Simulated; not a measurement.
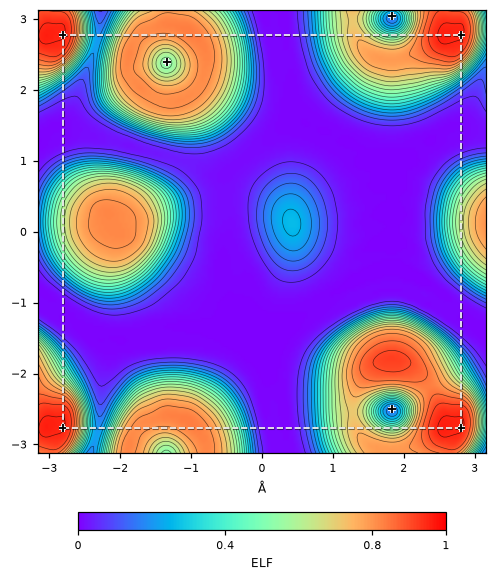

The electron localisation function on a plane through atoms (crosses mark nuclei in the plane).

Method: DFT r2SCAN, plane waves, PAW.

Candidates:
A. LaH3, a = 3.75 Å, b = 3.75 Å, c = 6.11 Å, α = 90.00°, β = 90.00°, γ = 90.00°. Space group I4/mmm; a cell that goes back to a database of computed crystals (as listed there, or changed since), not necessarily the ambient phase.
B. TiH6O2F6, a = 5.63 Å, b = 5.63 Å, c = 5.54 Å, α = 90.00°, β = 90.00°, γ = 120.00°. Space group P321; a cell that goes back to a database of computed crystals (as listed there, or changed since), not necessarily the ambient phase; computed pressure about −3 GPa in this cell; computed without spin polarisation.

> Which system is this?

Candidate B: TiH6O2F6 on the (100) plane of the conventional cell, which holds H, O and F. O–H (1.02 Å): the ELF climbs to about 0.95 towards the hydrogen, as it does in any bond to H (a covalent bond by its length).

Time and hardware: of two timed runs behind this (inputs of 4 to 15 atoms), the shorter took 10 s of wall time and the longer 22 s, on one thread of Arm Neoverse V1. The hosts were shared, and the program was a development build.
